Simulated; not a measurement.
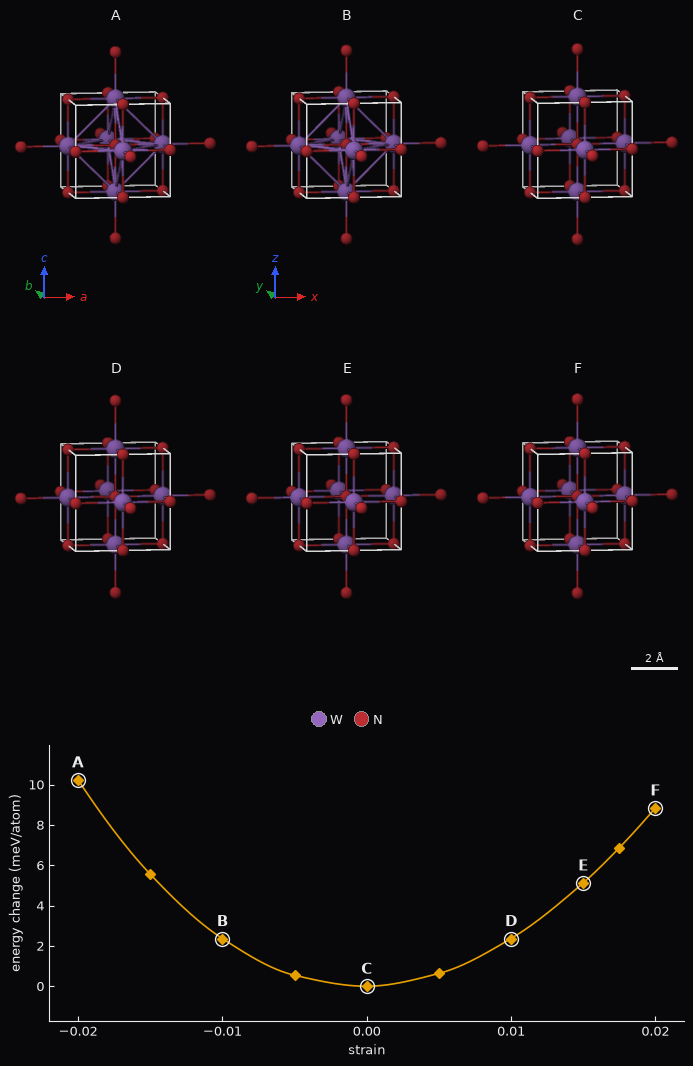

Energy scan for crystalline W$_{3}$N$_{4}$ (Pm-3m), in which the cell is strained along z alone, with the atoms kept at their fractional coordinates. x, y and z are the Cartesian axes of the input. The lettered frames are marked on the plot. A ball-and-stick model of the cell of the calculation, seen along the b axis, with a slight tilt.

All numbers below come from DFT PBE, scalar-relativistic, plane waves, PAW. Settings: plane-wave cutoff 420 eV; k-point mesh 10 × 10 × 10; occupations gaussian; smearing width 0.15 eV; no spin polarisation. Energies (free energies at the smearing named) are counted from the relaxed crystal.

Read off the main features of the energy profile.

Answer. Of the computed points the lowest is at the strain 0.00, 0.0 meV/atom. The curvature at zero strain, (1/V) d²E/dε², is about 710 GPa; it is C₃₃ with clamped ions. The distortion takes the space group from Pm-3m to P4/mmm. At the strain −0.02 the cell of the drawing goes c 4.216 → 4.132 Å.

Timing: 10 of the runs behind this (PBE single point; inputs of 7 atoms) took 4.3 to 8.1 s of wall time each (median 4.7 s), on 2 threads of Intel Xeon 6975P-C (Granite Rapids) or Intel Xeon at 2.5 GHz (Skylake/Cascade Lake). The hosts were shared with other jobs. The program was a development build.
